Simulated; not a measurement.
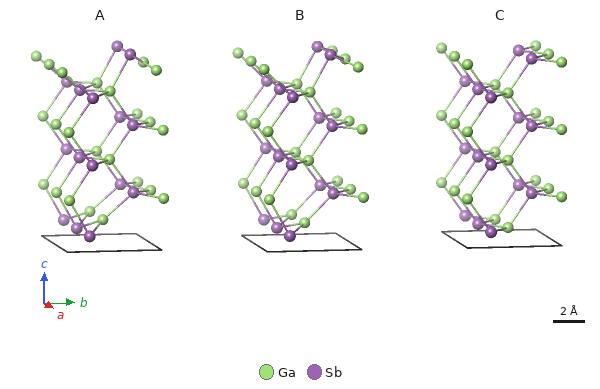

3 geometries from one relaxation of a slab of composition GaSb (cut from the F-43m phase), in shuffled order. Style: ball-and-stick. Shown: the 2 × 1 repeat of the cell, outlined in the plane, without the vacuum, slightly off an axis.

Case: (1 1 0) slab, atoms relaxed. The slab is the (1 1 0) face of GaSb.

Theory: DFT PBE, scalar-relativistic, plane waves, PAW. (plane-wave cutoff 420 eV; k-point mesh 8 × 6 × 1; occupations gaussian; smearing width 0.1 eV; no spin polarisation; dipole correction; atoms relaxed in a fixed cell; force threshold 0.02 eV/Å; at most 60 steps)

Put them in the order of the run, from the start to the converged end.

C, B, A. They are steps 0, 2, 5, at +1.206 eV per cell of the calculation, +0.131 eV per cell of the calculation relative to the last. Over 5 geometry steps the energy falls by 1.206 eV per cell of the calculation. Largest force component: 0.98 eV/Å at the start, 0.0094 eV/Å at the end. The largest moves relative to the layer's centre, 0.63 Å, are those of Ga atoms. By element the largest moves are Ga 0.63 Å, Sb 0.29 Å. The cell stays as it was. Near-neighbour distances that change, for instance: Ga–Sb 2.691 → 2.663 Å, Ga–Sb 2.691 → 2.709 Å. Bond angles that change, for instance: Ga–Sb–Ga 109.5° → 88.7°, Ga–Sb–Ga 109.5° → 94.6°, Sb–Ga–Sb 109.5° → 124.2°.

Cost: the PBE relaxation behind this (12 atoms in its input) took 9.1 min (wall time) on one thread of virtual AMD Turin (Zen 5), with a peak memory of 1.5 GiB. The command was `dft run input.yaml --threads 1 --pin off --max-ram 2560MiB --backend cpu --events-out ev --progress --plain --runs-dir out`. The host was shared, and the program was a development build.
